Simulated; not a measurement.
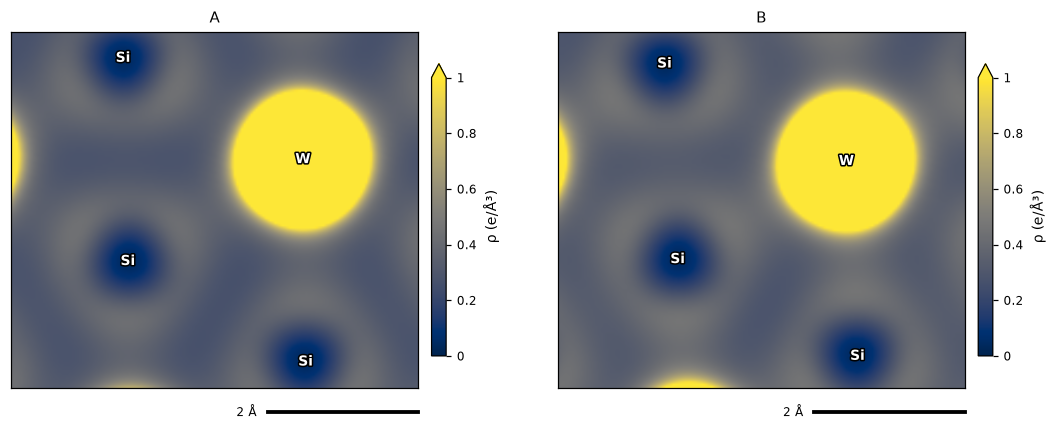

Si$_{2}$W. The valence charge density (pseudo) of two cells that differ in size and shape, on the (11̄0) plane of each (indices in the axes of the calculation cell), at one length scale and on one colour scale: A has 14.7 Å³ an atom and B 13.3.

These are results of DFT PBEsol, scalar-relativistic, plane waves, PAW, not measurements.

The larger cell:

```yaml
crystal:
  lattice:
    - [-1.64128, 1.64128, 4.10326]
    - [1.64128, -1.64128, 4.10326]
    - [1.64128, 1.64128, -4.10326]
  atoms:
    - { symbol: Si, position: [0.33450, 0.33450, 0.00000] }
    - { symbol: Si, position: [0.66550, 0.66550, 0.00000] }
    - { symbol: W, position: [0.00000, 0.00000, 0.00000] }
```

The smaller cell: a = 4.660 Å, b = 4.660 Å, c = 4.660 Å, α = 140.85°, β = 140.85°, γ = 56.57°.

Q: What changes from the larger cell to the smaller?

A: From the larger cell to the smaller, the shortest Si–W contact goes from 2.69 to 2.59 Å, and the density at its midpoint from 0.38 to 0.44 e/Å³; the pressure goes from −19 to 0.3 GPa.

Time and hardware: of two timed runs behind this (PBEsol single point; inputs of 3 atoms), the shorter took 6.9 s of wall time and the longer 7.5 s, on 2 threads of AMD EPYC 9R45 (Zen 5). The hosts were shared with other jobs. The program was a development build.
